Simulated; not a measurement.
## Run report: CoO$_{2}$ (charge −2), single-point calculation (part 2 of 3)

Continued. System: CoO$_{2}$ (P-3m1, 3 atoms in the cell, total charge −2). Method: DFT PBE, scalar-relativistic, plane waves, PAW, spin-polarised; cutoff 400 eV, Gaussian smearing of 0.1 eV, collinear spins. The structure derives from an entry of the Crystallography Open Database. It belongs to a series of runs on one base structure; here: input drawn at random.

Geometry of the input (Å; fractional positions):
```
2.8208  0.0000  0.0000
-1.4104  2.4429  0.0000
0.0000  0.0000  4.2403
Co 0.0000  0.0000  0.0000
O  0.3333  0.6667  0.2000
O  0.6667  0.3333  0.8000
```

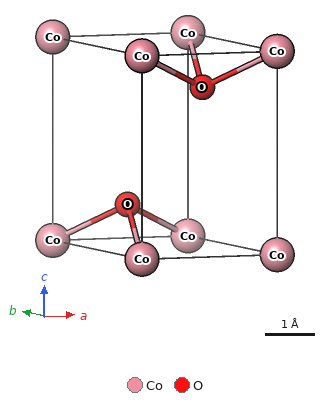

**Figure 1.** The structure (ball-and-stick view of the cell of the calculation, seen at an oblique angle).

Output, continued
```
SCF iter   1: F=—  HF=-6277.973649 eV  |F-HF|=—  |Δ(HF+E_count)|=         —  Δρ=6.56e-1 (↑6.56e-1 ↓5.94e-1)  dr2=3.88e2  dr2_m=2.71e-1  M=0.163 μB ∫|m|=0.178 μB  β_m=0.06  ethr=3.10e-3  ⟨swp⟩=4.9  Hψ=3808  notcnv=0
preconditioner: auto → Kerker (q_TF=auto, 2.755 Å⁻¹)  [metal: Δε(μ)=0.080 eV  Ē_g=17.008 eV  σ=0.100 eV  W_gap=0.43  n_scr=8 (ndim 3)  ℏωp=32.9 eV  f_vac=0.065  D(μ)=1.83/eV (n_scr^D=22)]
spin=Collinear: Kerker preconditioning applied to the charge; magnetization (m = ρ↑ − ρ↓) channel mixes plain (no charge-response kernel on spin).
SCF iter   2: F=—  HF=-6261.773561 eV  |F-HF|=—  |Δ(HF+E_count)|=    1.62e1  Δρ=5.12e-1 (↑5.12e-1 ↓4.88e-1)  dr2=2.51e2  dr2_m=5.34e-2  M=0.339 μB ∫|m|=0.385 μB  β_m=0.06  ethr=3.10e-3  ⟨swp⟩=3.0  Hψ=2476  notcnv=0  defer=12  κ⁻¹=1.0e0(r=1)
SCF iter   3: F=—  HF=-6236.249549 eV  |F-HF|=—  |Δ(HF+E_count)|=    2.55e1  Δρ=1.01e-1 (↑1.01e-1 ↓9.72e-2)  dr2=4.77e0  dr2_m=2.37e-2  M=0.509 μB ∫|m|=0.509 μB  β_m=1.00  ethr=3.10e-3  ⟨swp⟩=5.0  Hψ=3568  notcnv=0  defer=5  κ⁻¹=9.2e-4(r=2)
SCF iter   4: F=—  HF=-6236.005679 eV  |F-HF|=—  |Δ(HF+E_count)|=   2.44e-1  Δρ=9.21e-2 (↑9.21e-2 ↓8.36e-2)  dr2=3.96e0  dr2_m=1.10e-2  M=0.559 μB ∫|m|=0.562 μB  β_m=1.00  ethr=3.10e-3  ⟨swp⟩=2.1  Hψ=1500  notcnv=0  defer=1  κ⁻¹=9.3e-6(r=3)
SCF iter   5: F=—  HF=-6235.344881 eV  |F-HF|=—  |Δ(HF+E_count)|=   6.61e-1  Δρ=4.77e-2 (↑4.77e-2 ↓4.12e-2)  dr2=3.16e0  dr2_m=5.62e-3  M=0.477 μB ∫|m|=0.483 μB  β_m=0.06  ethr=3.10e-3  ⟨swp⟩=3.8  Hψ=2417  notcnv=0  defer=7  κ⁻¹=1.9e-6(r=3)
SCF iter   6: F=—  HF=-6236.402276 eV  |F-HF|=—  |Δ(HF+E_count)|=    1.06e0  Δρ=2.02e-2 (↑1.78e-2 ↓2.02e-2)  dr2=2.33e-1  dr2_m=4.25e-2  M=0.703 μB ∫|m|=0.706 μB  β_m=1.00  ethr=3.10e-3  ⟨swp⟩=3.0  Hψ=2393  notcnv=0  defer=9  κ⁻¹=2.2e-5(r=3)
SCF iter   7: F=—  HF=-6236.679119 eV  |F-HF|=—  |Δ(HF+E_count)|=   2.77e-1  Δρ=1.89e-2 (↑1.89e-2 ↓1.32e-2)  dr2=1.92e-1  dr2_m=7.85e-3  M=0.768 μB ∫|m|=0.771 μB  β_m=1.00  ethr=7.51e-4  ⟨swp⟩=2.1  Hψ=1715  notcnv=0  defer=10  κ⁻¹=4.7e-5(r=3)
SCF iter   8: F=—  HF=-6236.115026 eV  |F-HF|=—  |Δ(HF+E_count)|=   5.64e-1  Δρ=1.71e-2 (↑1.71e-2 ↓1.26e-2)  dr2=1.91e-1  dr2_m=2.95e-3  M=0.805 μB ∫|m|=0.809 μB  β_m=0.23  ethr=6.19e-4  ⟨swp⟩=2.6  Hψ=1935  notcnv=0  defer=10
Mixer restart at iter 8: flushing history
spin-set hold released at iteration 8 (site moments contracting): the magnetisation degrees of freedom join the quasi-Newton model from the next iteration; the mixer history was flushed
SCF iter   9: F=—  HF=-6236.099865 eV  |F-HF|=—  |Δ(HF+E_count)|=   1.52e-2  Δρ=1.71e-2 (↑1.71e-2 ↓1.15e-2)  dr2=1.74e-1  dr2_m=4.50e-3  M=0.824 μB ∫|m|=0.828 μB  β_m=0.23  ethr=6.18e-4  ⟨swp⟩=1.4  Hψ=1362  notcnv=0  defer=10  κ⁻¹=1.0e0(r=1)
SCF iter  10: F=—  HF=-6236.039362 eV  |F-HF|=—  |Δ(HF+E_count)|=   6.05e-2  Δρ=1.13e-2 (↑1.13e-2 ↓7.73e-3)  dr2=2.24e-2  dr2_m=1.79e-2  M=0.999 μB ∫|m|=1.005 μB  β_m=0.23  ethr=5.63e-4  ⟨swp⟩=2.2  Hψ=1613  notcnv=0  defer=10  κ⁻¹=1.1e-3(r=2)
SCF iter  11: F=—  HF=-6236.062616 eV  |F-HF|=—  |Δ(HF+E_count)|=   2.33e-2  Δρ=5.52e-3 (↑3.27e-3 ↓5.52e-3)  dr2=7.11e-3  dr2_m=2.36e-3  M=1.000 μB ∫|m|=1.008 μB  β_m=0.23  ethr=7.23e-5  ⟨swp⟩=2.0  Hψ=1420  notcnv=0  defer=10  κ⁻¹=2.8e-5(r=3)
SCF iter  12: F=—  HF=-6236.076440 eV  |F-HF|=—  |Δ(HF+E_count)|=   1.38e-2  Δρ=5.09e-3 (↑4.01e-3 ↓5.09e-3)  dr2=1.22e-2  dr2_m=1.90e-4  M=1.000 μB ∫|m|=1.008 μB  β_m=0.23  ethr=2.29e-5  ⟨swp⟩=2.4  Hψ=1594  notcnv=0  defer=11  κ⁻¹=8.1e-3(r=3)
SCF iter  13: F=—  HF=-6236.068183 eV  |F-HF|=—  |Δ(HF+E_count)|=   8.26e-3  Δρ=5.27e-3 (↑2.96e-3 ↓5.27e-3)  dr2=7.74e-3  dr2_m=1.37e-3  M=1.000 μB ∫|m|=1.008 μB  β_m=0.23  ethr=2.29e-5  ⟨swp⟩=2.0  Hψ=1270  notcnv=0  defer=14  κ⁻¹=6.1e-5(r=3)
SCF iter  14: F=—  HF=-6236.085209 eV  |F-HF|=—  |Δ(HF+E_count)|=   1.70e-2  Δρ=3.23e-3 (↑3.23e-3 ↓3.02e-3)  dr2=5.14e-3  dr2_m=7.19e-4  M=1.000 μB ∫|m|=1.009 μB  β_m=0.23  ethr=2.29e-5  ⟨swp⟩=2.4  Hψ=1704  notcnv=0  defer=14  κ⁻¹=1.1e-2(r=3)
SCF iter  15: F=—  HF=-6236.090302 eV  |F-HF|=—  |Δ(HF+E_count)|=   5.09e-3  Δρ=2.71e-3 (↑2.66e-3 ↓2.71e-3)  dr2=4.70e-3  dr2_m=3.29e-4  M=1.000 μB ∫|m|=1.009 μB  β_m=0.23  ethr=1.66e-5  ⟨swp⟩=1.0  Hψ=936  notcnv=0  defer=14  κ⁻¹=5.6e-2(r=3)
SCF iter  16: F=—  HF=-6236.103300 eV  |F-HF|=—  |Δ(HF+E_count)|=   1.30e-2  Δρ=2.28e-3 (↑2.28e-3 ↓2.11e-3)  dr2=4.19e-3  dr2_m=3.27e-5  M=1.000 μB ∫|m|=1.009 μB  β_m=0.23  ethr=1.51e-5  ⟨swp⟩=2.1  Hψ=1439  notcnv=0  defer=14  κ⁻¹=9.7e-3(r=3)
SCF iter  17: F=—  HF=-6236.114068 eV  |F-HF|=—  |Δ(HF+E_count)|=   1.08e-2  Δρ=2.23e-3 (↑2.23e-3 ↓1.73e-3)  dr2=3.23e-3  dr2_m=2.05e-4  M=1.000 μB ∫|m|=1.009 μB  β_m=0.23  ethr=1.35e-5  ⟨swp⟩=2.0  Hψ=1317  notcnv=0  defer=13  κ⁻¹=2.6e-3(r=3)
SCF iter  18: F=—  HF=-6236.114938 eV  |F-HF|=—  |Δ(HF+E_count)|=   8.70e-4  Δρ=9.33e-4 (↑9.33e-4 ↓7.19e-4)  dr2=1.05e-3  dr2_m=3.40e-5  M=1.000 μB ∫|m|=1.011 μB  β_m=0.23  ethr=1.04e-5  ⟨swp⟩=2.0  Hψ=1818  notcnv=0  defer=12  κ⁻¹=3.9e-2(r=3)
SCF iter  19: F=—  HF=-6236.115092 eV  |F-HF|=—  |Δ(HF+E_count)|=   1.54e-4  Δρ=9.14e-4 (↑9.14e-4 ↓6.65e-4)  dr2=9.57e-4  dr2_m=3.09e-5  M=1.000 μB ∫|m|=1.011 μB  β_m=0.23  ethr=3.38e-6  ⟨swp⟩=1.0  Hψ=936  notcnv=0  defer=12  κ⁻¹=2.5e-3(r=3)
SCF iter  20: F=—  HF=-6236.114506 eV  |F-HF|=—  |Δ(HF+E_count)|=   5.85e-4  Δρ=1.08e-3 (↑1.08e-3 ↓6.75e-4)  dr2=5.42e-4  dr2_m=2.37e-5  M=1.000 μB ∫|m|=1.011 μB  β_m=0.23  ethr=3.09e-6  ⟨swp⟩=1.0  Hψ=936  notcnv=0  defer=12  κ⁻¹=3.1e-4(r=3)
SCF iter  21: F=—  HF=-6236.112819 eV  |F-HF|=—  |Δ(HF+E_count)|=   1.69e-3  Δρ=1.13e-3 (↑1.04e-3 ↓1.13e-3)  dr2=4.84e-4  dr2_m=3.26e-5  M=1.000 μB ∫|m|=1.011 μB  β_m=0.23  ethr=1.75e-6  ⟨swp⟩=2.0  Hψ=1649  notcnv=0  defer=12  κ⁻¹=7.1e-3(r=3)
SCF iter  22: F=—  HF=-6236.113068 eV  |F-HF|=—  |Δ(HF+E_count)|=   2.49e-4  Δρ=1.06e-3 (↑1.06e-3 ↓9.92e-4)  dr2=4.74e-4  dr2_m=9.40e-6  M=1.000 μB ∫|m|=1.012 μB  β_m=0.23  ethr=1.56e-6  ⟨swp⟩=2.0  Hψ=1126  notcnv=0  defer=12  κ⁻¹=1.6e-2(r=3)
SCF iter  23: F=—  HF=-6236.113106 eV  |F-HF|=—  |Δ(HF+E_count)|=   3.80e-5  Δρ=9.93e-4 (↑9.93e-4 ↓9.74e-4)  dr2=4.31e-4  dr2_m=2.23e-6  M=1.000 μB ∫|m|=1.012 μB  β_m=0.23  ethr=1.53e-6  ⟨swp⟩=1.0  Hψ=936  notcnv=0  defer=12  κ⁻¹=7.8e-3(r=3)
SCF iter  24: F=—  HF=-6236.114471 eV  |F-HF|=—  |Δ(HF+E_count)|=   1.37e-3  Δρ=8.39e-4 (↑4.73e-4 ↓8.39e-4)  dr2=1.84e-4  dr2_m=4.99e-5  M=1.000 μB ∫|m|=1.011 μB  β_m=0.23  ethr=1.39e-6  ⟨swp⟩=2.0  Hψ=1681  notcnv=0  defer=12  κ⁻¹=1.4e-2(r=3)
SCF iter  25: F=—  HF=-6236.114731 eV  |F-HF|=—  |Δ(HF+E_count)|=   2.60e-4  Δρ=7.60e-4 (↑4.16e-4 ↓7.60e-4)  dr2=1.45e-4  dr2_m=4.94e-5  M=1.000 μB ∫|m|=1.011 μB  β_m=0.23  ethr=5.92e-7  ⟨swp⟩=1.0  Hψ=936  notcnv=0  defer=12  κ⁻¹=9.9e-3(r=3)
SCF iter  26: F=—  HF=-6236.115383 eV  |F-HF|=—  |Δ(HF+E_count)|=   6.51e-4  Δρ=2.00e-4 (↑2.00e-4 ↓1.30e-4)  dr2=7.81e-6  dr2_m=3.82e-6  M=1.000 μB ∫|m|=1.011 μB  β_m=0.23  ethr=4.66e-7  ⟨swp⟩=2.0  Hψ=1687  notcnv=0  defer=12  κ⁻¹=1.6e-3(r=3)
SCF iter  27: F=—  HF=-6236.115391 eV  |F-HF|=—  |Δ(HF+E_count)|=   8.62e-6  Δρ=1.81e-4 (↑1.81e-4 ↓1.36e-4)  dr2=6.88e-6  dr2_m=2.91e-6  M=1.000 μB ∫|m|=1.011 μB  β_m=0.23  ethr=2.52e-8  ⟨swp⟩=1.0  Hψ=937  notcnv=0  defer=13  κ⁻¹=4.3e-3(r=3)
SCF iter  28: F=—  HF=-6236.115403 eV  |F-HF|=—  |Δ(HF+E_count)|=   1.14e-5  Δρ=1.50e-4 (↑1.50e-4 ↓1.40e-4)  dr2=8.46e-6  dr2_m=1.82e-6  M=1.000 μB ∫|m|=1.011 μB  β_m=0.23  ethr=2.22e-8  ⟨swp⟩=2.0  Hψ=1679  notcnv=0  defer=13  κ⁻¹=4.2e-5(r=3)
SCF iter  29: F=—  HF=-6236.115406 eV  |F-HF|=—  |Δ(HF+E_count)|=   3.45e-6  Δρ=1.50e-4 (↑1.36e-4 ↓1.50e-4)  dr2=9.74e-6  dr2_m=2.25e-6  M=1.000 μB ∫|m|=1.011 μB  β_m=0.23  ethr=2.22e-8  ⟨swp⟩=2.1  Hψ=1564  notcnv=0  defer=13  κ⁻¹=4.9e-2(r=3)
SCF iter  30: F=—  HF=-6236.115391 eV  |F-HF|=—  |Δ(HF+E_count)|=   1.53e-5  Δρ=1.75e-4 (↑1.75e-4 ↓1.49e-4)  dr2=8.73e-6  dr2_m=1.55e-6  M=1.000 μB ∫|m|=1.011 μB  β_m=0.23  ethr=2.22e-8  ⟨swp⟩=2.0  Hψ=1687  notcnv=0  defer=13  κ⁻¹=2.9e-3(r=3)
SCF iter  31: F=—  HF=-6236.115405 eV  |F-HF|=—  |Δ(HF+E_count)|=   1.46e-5  Δρ=1.66e-4 (↑1.66e-4 ↓8.96e-5)  dr2=6.24e-6  dr2_m=2.06e-6  M=1.000 μB ∫|m|=1.011 μB  β_m=0.23  ethr=2.22e-8  ⟨swp⟩=2.0  Hψ=1679  notcnv=0  defer=13  κ⁻¹=1.5e-3(r=3)
SCF iter  32: F=—  HF=-6236.115408 eV  |F-HF|=—  |Δ(HF+E_count)|=   2.97e-6  Δρ=1.54e-4 (↑1.54e-4 ↓7.02e-5)  dr2=5.70e-6  dr2_m=1.83e-6  M=1.000 μB ∫|m|=1.011 μB  β_m=0.23  ethr=2.01e-8  ⟨swp⟩=1.0  Hψ=936  notcnv=0  defer=13  κ⁻¹=2.9e-2(r=3)
SCF iter  33: F=—  HF=-6236.115410 eV  |F-HF|=—  |Δ(HF+E_count)|=   2.03e-6  Δρ=1.10e-4 (↑1.10e-4 ↓4.12e-5)  dr2=4.83e-6  dr2_m=6.24e-7  M=1.000 μB ∫|m|=1.011 μB  β_m=0.23  ethr=1.84e-8  ⟨swp⟩=2.0  Hψ=1645  notcnv=0  defer=13  κ⁻¹=5.4e-3(r=3)
SCF iter  34: F=—  HF=-6236.115409 eV  |F-HF|=—  |Δ(HF+E_count)|=   1.22e-6  Δρ=4.39e-5 (↑2.92e-5 ↓4.39e-5)  dr2=2.36e-6  dr2_m=9.47e-8  M=1.000 μB ∫|m|=1.011 μB  β_m=0.23  ethr=1.56e-8  ⟨swp⟩=2.1  Hψ=1451  notcnv=0  defer=13  κ⁻¹=1.7e-2(r=3)
SCF iter  35: F=—  HF=-6236.115409 eV  |F-HF|=—  |Δ(HF+E_count)|=   6.67e-7  Δρ=3.92e-5 (↑3.41e-5 ↓3.92e-5)  dr2=2.07e-6  dr2_m=1.06e-7  M=1.000 μB ∫|m|=1.011 μB  β_m=0.23  ethr=7.63e-9  ⟨swp⟩=1.0  Hψ=936  notcnv=0  defer=13  κ⁻¹=8.4e-3(r=3)
SCF iter  36: F=—  HF=-6236.115406 eV  |F-HF|=—  |Δ(HF+E_count)|=   2.75e-6  Δρ=4.72e-5 (↑3.96e-5 ↓4.72e-5)  dr2=1.50e-6  dr2_m=1.94e-8  M=1.000 μB ∫|m|=1.011 μB  β_m=0.23  ethr=6.67e-9  ⟨swp⟩=1.5  Hψ=960  notcnv=0  defer=13  κ⁻¹=2.5e-3(r=3)
SCF iter  37: F=—  HF=-6236.115405 eV  |F-HF|=—  |Δ(HF+E_count)|=   3.86e-7  Δρ=5.54e-5 (↑3.98e-5 ↓5.54e-5)  dr2=1.27e-6  dr2_m=6.68e-8  M=1.000 μB ∫|m|=1.011 μB  β_m=0.23  ethr=4.84e-9  ⟨swp⟩=1.0  Hψ=936  notcnv=0  defer=13  κ⁻¹=3.6e-2(r=3)
SCF iter  38: F=—  HF=-6236.115407 eV  |F-HF|=—  |Δ(HF+E_count)|=   1.72e-6  Δρ=5.39e-5 (↑4.44e-5 ↓5.39e-5)  dr2=7.01e-7  dr2_m=2.19e-7  M=1.000 μB ∫|m|=1.011 μB  β_m=0.23  ethr=4.10e-9  ⟨swp⟩=2.0  Hψ=1659  notcnv=0  defer=13  κ⁻¹=4.8e-3(r=3)
SCF iter  39: F=—  HF=-6236.115409 eV  |F-HF|=—  |Δ(HF+E_count)|=   2.23e-6  Δρ=4.09e-5 (↑4.09e-5 ↓3.38e-5)  dr2=5.96e-7  dr2_m=1.12e-7  M=1.000 μB ∫|m|=1.011 μB  β_m=0.23  ethr=2.26e-9  ⟨swp⟩=2.0  Hψ=1681  notcnv=0  defer=13  κ⁻¹=4.6e-2(r=3)
SCF iter  40: F=—  HF=-6236.115409 eV  |F-HF|=—  |Δ(HF+E_count)|=   1.33e-7  Δρ=3.94e-5 (↑3.94e-5 ↓3.15e-5)  dr2=5.46e-7  dr2_m=1.13e-7  M=1.000 μB ∫|m|=1.011 μB  β_m=0.23  ethr=1.92e-9  ⟨swp⟩=1.0  Hψ=936  notcnv=0  defer=13  κ⁻¹=5.2e-3(r=3)
SCF iter  41: F=—  HF=-6236.115410 eV  |F-HF|=—  |Δ(HF+E_count)|=   1.46e-7  Δρ=2.03e-5 (↑1.83e-5 ↓2.03e-5)  dr2=2.01e-7  dr2_m=6.52e-8  M=1.000 μB ∫|m|=1.011 μB  β_m=0.23  ethr=1.76e-9  ⟨swp⟩=2.0  Hψ=1681  notcnv=0  defer=13  κ⁻¹=3.8e-4(r=3)
SCF iter  42: F=—  HF=-6236.115410 eV  |F-HF|=—  |Δ(HF+E_count)|=   4.89e-8  Δρ=1.53e-5 (↑1.32e-5 ↓1.53e-5)  dr2=1.97e-7  dr2_m=2.22e-8  M=1.000 μB ∫|m|=1.011 μB  β_m=0.23  ethr=6.47e-10  ⟨swp⟩=1.0  Hψ=936  notcnv=0  defer=13  κ⁻¹=1.8e-3(r=3)
SCF iter  43: F=—  HF=-6236.115410 eV  |F-HF|=—  |Δ(HF+E_count)|=   6.51e-9  Δρ=1.23e-5 (↑1.12e-5 ↓1.23e-5)  dr2=1.87e-7  dr2_m=2.25e-9  M=1.000 μB ∫|m|=1.011 μB  β_m=0.23  ethr=6.37e-10  ⟨swp⟩=2.2  Hψ=1653  notcnv=0  defer=13  κ⁻¹=6.8e-4(r=3)
SCF iter  44: F=—  HF=-6236.115410 eV  |F-HF|=—  |Δ(HF+E_count)|=   6.00e-8  Δρ=1.46e-5 (↑1.26e-5 ↓1.46e-5)  dr2=1.41e-7  dr2_m=1.29e-8  M=1.000 μB ∫|m|=1.011 μB  β_m=0.23  ethr=6.03e-10  ⟨swp⟩=1.0  Hψ=936  notcnv=0  defer=13  κ⁻¹=3.7e-3(r=3)
SCF iter  45: F=—  HF=-6236.115410 eV  |F-HF|=—  |Δ(HF+E_count)|=   2.42e-7  Δρ=1.19e-5 (↑1.19e-5 ↓1.17e-5)  dr2=9.96e-8  dr2_m=1.53e-8  M=1.000 μB ∫|m|=1.011 μB  β_m=0.23  ethr=3.23e-10  ⟨swp⟩=4.3  Hψ=3825  notcnv=0  κ⁻¹=1.6e-1(r=3)
SCF iter  46: F=—  HF=-6236.115410 eV  |F-HF|=—  |Δ(HF+E_count)|=   3.00e-7  Δρ=1.04e-5 (↑1.04e-5 ↓6.56e-6)  dr2=3.46e-8  dr2_m=1.23e-8  M=1.000 μB ∫|m|=1.011 μB  β_m=0.23  ethr=3.21e-10  ⟨swp⟩=5.0  Hψ=4258  notcnv=0  κ⁻¹=4.9e-3(r=3)
SCF iter  47: F=—  HF=-6236.115410 eV  |F-HF|=—  |Δ(HF+E_count)|=   3.68e-8  Δρ=6.70e-6 (↑3.74e-6 ↓6.70e-6)  dr2=1.63e-8  dr2_m=5.01e-9  M=1.000 μB ∫|m|=1.011 μB  β_m=0.23  ethr=1.11e-10  ⟨swp⟩=3.3  Hψ=2656  notcnv=0  κ⁻¹=9.9e-3(r=3)
SCF iter  48: F=—  HF=-6236.115410 eV  |F-HF|=—  |Δ(HF+E_count)|=   2.97e-9  Δρ=6.97e-6 (↑3.48e-6 ↓6.97e-6)  dr2=1.37e-8  dr2_m=4.83e-9  M=1.000 μB ∫|m|=1.011 μB  β_m=0.23  ethr=5.25e-11  ⟨swp⟩=3.0  Hψ=2333  notcnv=0  κ⁻¹=1.6e-2(r=3)
SCF iter  49: F=—  HF=-6236.115410 eV  |F-HF|=—  |Δ(HF+E_count)|=   2.99e-9  Δρ=6.95e-6 (↑3.62e-6 ↓6.95e-6)  dr2=1.33e-8  dr2_m=3.95e-9  M=1.000 μB ∫|m|=1.011 μB  β_m=0.23  ethr=4.41e-11  ⟨swp⟩=2.8  Hψ=2214  notcnv=0  κ⁻¹=5.1e-3(r=3)
SCF iter  50: F=—  HF=-6236.115410 eV  |F-HF|=—  |Δ(HF+E_count)|=   4.40e-9  Δρ=6.84e-6 (↑3.67e-6 ↓6.84e-6)  dr2=1.42e-8  dr2_m=3.57e-9  M=1.000 μB ∫|m|=1.011 μB  β_m=0.23  ethr=4.29e-11  ⟨swp⟩=2.0  Hψ=1897  notcnv=0  κ⁻¹=3.6e-3(r=3)
SCF iter  51: F=—  HF=-6236.115410 eV  |F-HF|=—  |Δ(HF+E_count)|=   1.48e-8  Δρ=5.79e-6 (↑4.14e-6 ↓5.79e-6)  dr2=1.22e-8  dr2_m=3.12e-9  M=1.000 μB ∫|m|=1.011 μB  β_m=0.23  ethr=4.29e-11  ⟨swp⟩=3.0  Hψ=2554  notcnv=0  κ⁻¹=4.8e-2(r=3)
SCF iter  52: F=—  HF=-6236.115410 eV  |F-HF|=—  |Δ(HF+E_count)|=   1.73e-8  Δρ=5.59e-6 (↑3.95e-6 ↓5.59e-6)  dr2=1.35e-8  dr2_m=2.09e-9  M=1.000 μB ∫|m|=1.011 μB  β_m=0.23  ethr=3.95e-11  ⟨swp⟩=3.1  Hψ=2211  notcnv=0  κ⁻¹=6.9e-2(r=3)
SCF iter  53: F=—  HF=-6236.115410 eV  |F-HF|=—  |Δ(HF+E_count)|=  6.78e-10  Δρ=5.50e-6 (↑3.84e-6 ↓5.50e-6)  dr2=1.35e-8  dr2_m=1.97e-9  M=1.000 μB ∫|m|=1.011 μB  β_m=0.23  ethr=3.95e-11  ⟨swp⟩=2.0  Hψ=1895  notcnv=0  κ⁻¹=3.4e-2(r=3)
```

The PBE single point behind this (3 atoms in its input) took 21 s of wall time on one thread (processor not recorded). Launch command: `dft run input.yaml --threads 1 --pin off --max-ram 1331MiB --backend cpu --events-out ev --progress --plain --runs-dir out`. The program was a development build.
